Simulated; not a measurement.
## Si: 9 runs along one coordinate

System: Si (P2₁/m, 4 atoms in the cell).
Method: DFT PBE, scalar-relativistic, plane waves, PAW, PAW set soft_1, no spin polarisation.

The 9 runs differ only in the geometry, by a strain of the cell at fixed fractional positions. Against run 5, the strain is εxx = −η and εyy = η. The structure derives from a Materials Project entry.

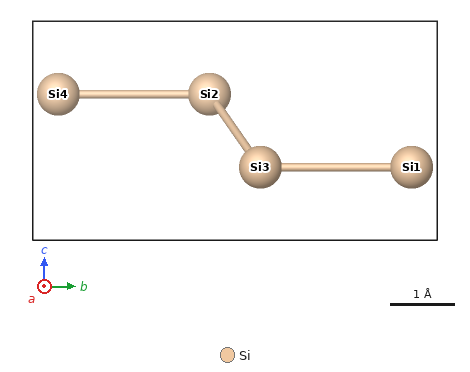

Figure 1. The structure of run 5 (ball-and-stick view of the cell of the calculation, set on other vectors, along the a axis; atoms are numbered from 1 in the order of the input). An atom can appear more than once, as a periodic image.

**Input of run 5**
```yaml
crystal:
  lattice:
    - [3.8510822046, -0.1540432882, 0.0]
    - [-2.0589465031, 3.4121566653, 0.0]
    - [0.0, 0.0, 6.3646810974]
  atoms:
    - { symbol: Si, position: [0.3333333333, 0.6666666667, 0.0629320729] }
    - { symbol: Si, position: [0.6666666667, 0.3333333333, 0.5629320729] }
    - { symbol: Si, position: [0.3333333333, 0.6666666667, 0.4370679271] }
    - { symbol: Si, position: [0.6666666667, 0.3333333333, 0.9370679271] }
basis:
  ecutwfc: 420
kpoints:
  mp_grid: { grid: [12, 12, 6] }
hamiltonian:
  xc: pbe
  pseudopotentials: { kind: paw, paw: { folder: soft_1 } }
scf:
  occupations: { method: gaussian, width: 0.05 }
output:
  forces: true
  stress: true
  eigenvalues: true
```

Command:
```bash
dft run input.yaml --threads 2 --pin off --max-ram 4096MiB --backend cpu --events-out ev --progress --plain --runs-dir out
```

Lattice vectors (Å) and fractional positions of run 5:
```
   3.851082   -0.154043    0.000000
  -2.058947    3.412157    0.000000
   0.000000    0.000000    6.364681
Si  0.333333  0.666667  0.062932
Si  0.666667  0.333333  0.562932
Si  0.333333  0.666667  0.437068
Si  0.666667  0.333333  0.937068
```

Run 2 differs from it as follows:
```diff
-    - [3.8510822046, -0.1540432882, 0.0]
-    - [-2.0589465031, 3.4121566653, 0.0]
+    - [4.0532640203, -0.1540432882, 0.0]
+    - [-2.160037411, 3.2370620767, 0.0]
```

**Results, with one run withheld**

| run | strain parameter η (%) | free energy per atom, from the lowest run given (meV) | pressure (GPa) |
| --- | --- | --- | --- |
| 1 | −7.0112 | 105.51 | 1.93 |
| 2 | −5.2584 | ? | ? |
| 3 | −3.5056 | 25.74 | 0.82 |
| 4 | −1.7528 | 6.16 | 0.57 |
| 5 | 0.0000 | 0.00 | 0.49 |
| 6 | 1.7528 | 7.19 | 0.61 |
| 7 | 3.5056 | 27.38 | 0.88 |
| 8 | 5.2584 | 60.20 | 1.31 |
| 9 | 7.0112 | 105.41 | 1.92 |

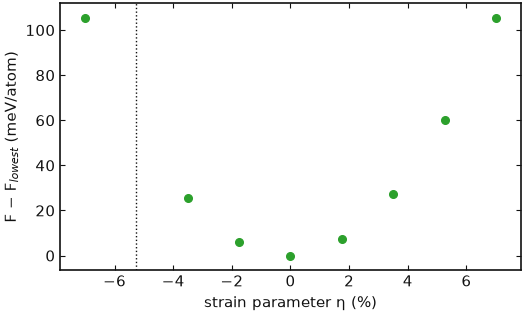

Figure 2. Free energy per atom of the runs given; the dotted line marks run 2.

Estimate the energy of run 2 from the others.

A cubic polynomial in the coordinate, fitted to the 8 runs given, misses them by at most 0.12 meV per atom. With x = η − 0.6573, it reads F = 1.2553 + 3.1324 x + 2.1307 x² − 0.0066736 x³ (meV per atom). At run 2 it gives 58.67 meV per atom, and the run itself gives 58.70. The fit has its minimum at η = −0.0752 %.

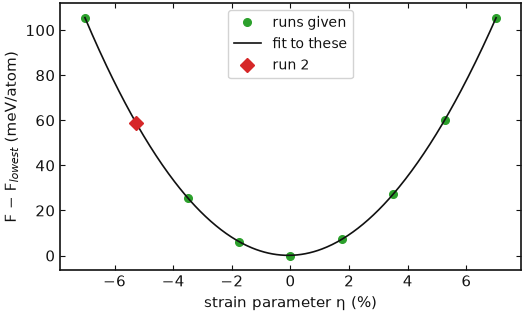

Figure 3. The fit and the withheld run.

**Output, shortened to warnings, some set-up lines, iterations and results (run 2)**
```
Basis set: ecut = 420 eV, 1589 PW (Γ), exchange–correlation on 60×54×90 points (8 copies of the dense FFT grid, shifted against one another)
Symmetry: 4 space group operations
k-points: 296 of 864
Initial density: superposition of atomic densities (chi_scale 0.1, normalization cell)
[...]
SCF iter   1: F=—  HF=-2543.234454 eV  |F-HF|=—  |Δ(HF+E_count)|=         —  Δρ=4.61e-2  dr2=1.66e0  ethr=3.10e-3  ⟨swp⟩=7.4  Hψ=28771  notcnv=0
SCF iter   2: F=—  HF=-2542.870625 eV  |F-HF|=—  |Δ(HF+E_count)|=   3.64e-1  Δρ=1.97e-2  dr2=2.48e-1  ethr=3.10e-3  ⟨swp⟩=3.3  Hψ=9516  notcnv=0
SCF iter   3: F=—  HF=-2542.829351 eV  |F-HF|=—  |Δ(HF+E_count)|=   4.13e-2  Δρ=2.49e-3  dr2=3.93e-3  ethr=1.55e-3  ⟨swp⟩=1.2  Hψ=3617  notcnv=0
SCF iter   4: F=—  HF=-2542.829337 eV  |F-HF|=—  |Δ(HF+E_count)|=   1.40e-5  Δρ=3.43e-4  dr2=8.57e-5  ethr=2.46e-5  ⟨swp⟩=2.9  Hψ=6804  notcnv=0
SCF iter   5: F=—  HF=-2542.829347 eV  |F-HF|=—  |Δ(HF+E_count)|=   9.94e-6  Δρ=6.47e-5  dr2=2.46e-6  ethr=5.36e-7  ⟨swp⟩=2.3  Hψ=5781  notcnv=0
SCF iter   6: F=-2542.829351 eV  HF=-2542.829351 eV  |F-HF|=2.94e-8  |Δ(HF+E_count)|=   3.88e-6  Δρ=9.97e-6  dr2=8.81e-8  ethr=6.25e-10  ⟨swp⟩=7.5  Hψ=21757  notcnv=0
SCF 1 converged in 6 iterations: F = -2542.829351 eV  dr2 = 8.81e-8
SCF converged after 6 iterations
Free energy (F): -2542.829351 eV
Harris-Foulkes:  -2542.829351 eV  (|F-HF|=2.94e-8)
Internal energy: -2542.829065 eV  (E = F + TS)
E sigma→0 (E₀):  -2542.829208 eV
Entropy (-TS):   -0.000286 eV (-0.072 meV/atom)
Fermi energy:    6.346292 eV
--- Per-component energies (eV) ---
  E_band       = 16.619045
  E_kinetic    = 161.846046
  E_local      = -102.223261  (includes V_loc(G=0)·N_el)
  E_nonlocal   = 91.042421
  E_hartree    = 31.258727
  E_xc         = -225.273672
  E_vxc        = -190.251818  (∫ρ·V_xc dr)
  E_paw        = -2046.213735  (= ΣΔE_a)
  E_vpaw       = -6.311511  (= ΣTr[D̂ρ^β])
  E_aug_tail   = 0.000150  (compensation charges beyond the density's cutoff)
  E_ewald      = -453.265740
  E_smearing   = -0.000286  (= −TS)
  E_closure    = 0.000000  (closes the sum)
  Σ components = -2542.829351   (vs F -2542.829351, Δ=0.00e0)
--- Forces (eV/Å), atoms counted from 1 ---
  atom   1  Si     0.43247837    -0.92263535     0.14598302
  atom   2  Si    -0.43247837     0.92263535     0.14598302
  atom   3  Si     0.43247837    -0.92263535    -0.14598302
  atom   4  Si    -0.43247837     0.92263535    -0.14598302
  max |Σ_I F_I| component: 5.55e-17 eV/Å
--- Stress (GPa, compression-positive) ---
       -6.955749       6.349774       0.000000
        6.349774      10.663645       0.000000
        0.000000       0.000000       0.051201
  P = ⅓ Tr σ = 1.2530 GPa (12.530 kbar)
```

Timing: 9 timed runs behind this (PBE single point; inputs of 4 atoms) took 14 to 16 s of wall time each (median 15 s), on 2 threads of Arm Neoverse N1. The hosts were shared, and the program was a development build.
